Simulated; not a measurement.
Take the following structure.

```cif
data_structure
_symmetry_space_group_name_H-M 'P 1'
_symmetry_Int_Tables_number 1
_cell_length_a 3.1876
_cell_length_b 3.1876
_cell_length_c 52.7564
_cell_angle_alpha 90.000
_cell_angle_beta 90.000
_cell_angle_gamma 120.000
_cell_volume 464.22
loop_
_atom_site_label
_atom_site_type_symbol
_atom_site_fract_x
_atom_site_fract_y
_atom_site_fract_z
_atom_site_occupancy
S1 S 0.66667 0.33333 0.14216 1
S2 S 0.33333 0.66667 0.39968 1
W1 W 0.66667 0.33333 0.42946 1
S3 S 0.33333 0.66667 0.45924 1
S4 S 0.66667 0.33333 0.54076 1
W2 W 0.33333 0.66667 0.57054 1
S5 S 0.66667 0.33333 0.60032 1
S6 S 0.33333 0.66667 0.85784 1
```

Say what kind of structure these coordinates give.

Answer. The material is WS3. Content of the cell: 2 W, 6 S (Z = 2). W is linked to six S in a trigonal prismatic arrangement at 2.42 Å. S takes three kinds of site: 2d with no bonds drawn; 2d with three W in a trigonal pyramidal arrangement at 2.42 Å; 2d with three W in a trigonal pyramidal arrangement at 2.42 Å. Some metal-metal contacts may not be counted. The contacts within bonding distance build WS2 layers parallel to (001); some S atoms stand without bonds in the drawing.

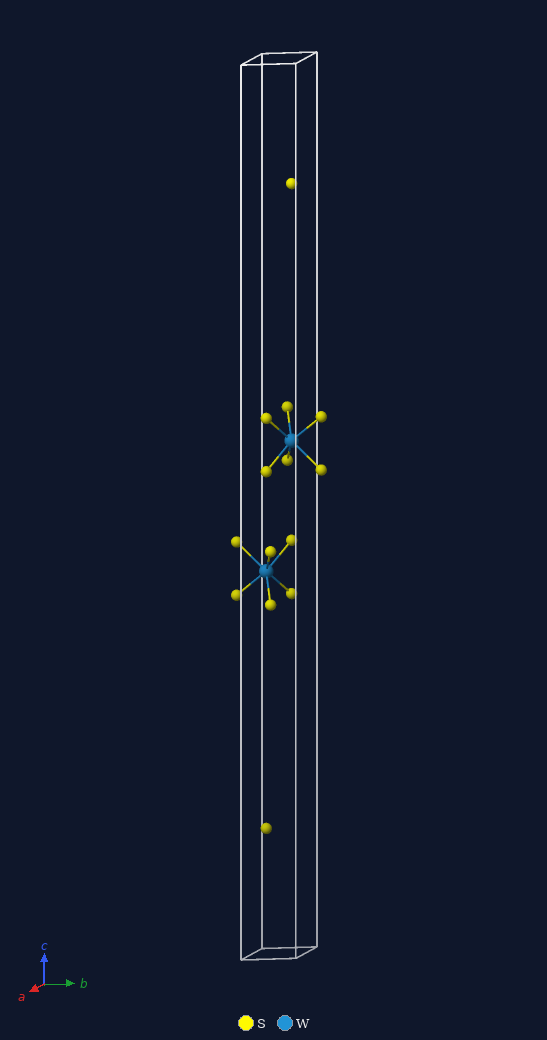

The crystal in a ball-and-stick representation, seen slightly off an axis. The simulation cell is outlined; an atom on or near a face, edge or corner is repeated at each equivalent position. A few atoms beyond the faces are included.

It derives from a structure based on an entry of the Materials Project, from which, or from its relaxed cell, a slab was cut. Earlier steps of the study, as a rule a relaxation of our own, may have changed the cell and positions, so they can lie some per cent off the listed ones. A calculation with the program used it as input.

Time and hardware: the PBE single point behind this (8 atoms in its input) took 20 s of wall time on one thread of Intel Xeon 6975P-C (Granite Rapids), with a peak memory of 0.66 GiB. Command: `dft run input.yaml --threads 1 --pin off --max-ram 2560MiB --backend cpu --events-out ev --progress --plain --runs-dir out`. The host was shared, and the program was a development build.
